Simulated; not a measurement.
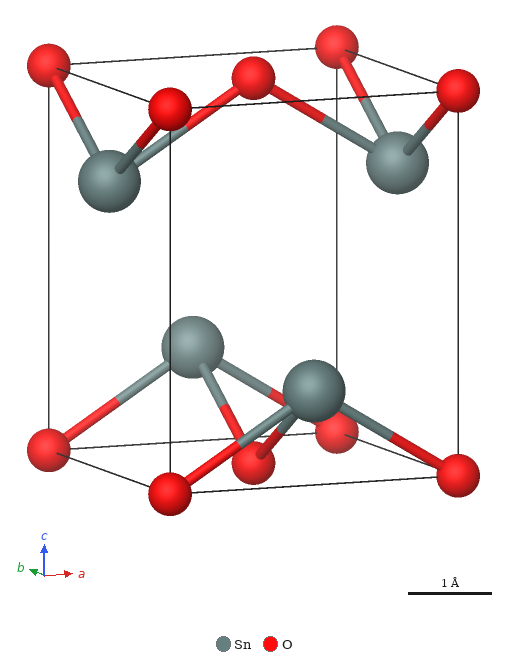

Normal modes of crystalline SnO, at the zone centre. The picture is a ball-and-stick view of the cell of the calculation, seen slightly off an axis.

Theory: DFT PBEsol, scalar-relativistic, plane waves, PAW. Settings: plane-wave cutoff 420 eV; k-point mesh 12 × 12 × 10; occupations fermi dirac; smearing width 0.15 eV; no spin polarisation.

The frequencies depend somewhat on the k-mesh and the smearing.

Q: Which optical modes does it have, at what frequencies, and is it stable there?

A: The calculation's cell holds 4 atoms, so there are 9 optical modes, in 6 levels. The optical modes span 2E_g + A₁g + E_u + B₁g + A₂u. No level is unstable.

```csv
level,symmetry,frequency (cm⁻¹),activity
1,E_g,113,Raman-active
2,A₁g,206,Raman-active
3,E_u,266,infrared-active
4,B₁g,345,Raman-active
5,A₂u,361,infrared-active
6,E_g,459,Raman-active
```

In this calculation the crystal has no gap, so free carriers would screen its infrared response.

The displacement patterns (one member of each degenerate set):

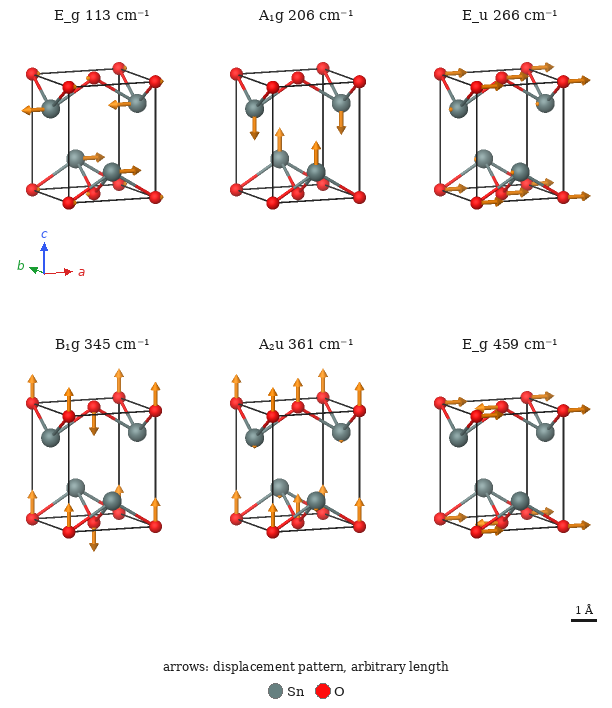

Timing: the PBEsol phonon run behind this took 4.3 min of wall time on one thread of Arm Neoverse V1, with a peak memory of 1.7 GiB. Launch command: `dft run input.yaml --threads 1 --pin off --max-ram 4096MiB --backend cpu --events-out ev --progress --plain --runs-dir out`. The host was shared, and the program was a development build.
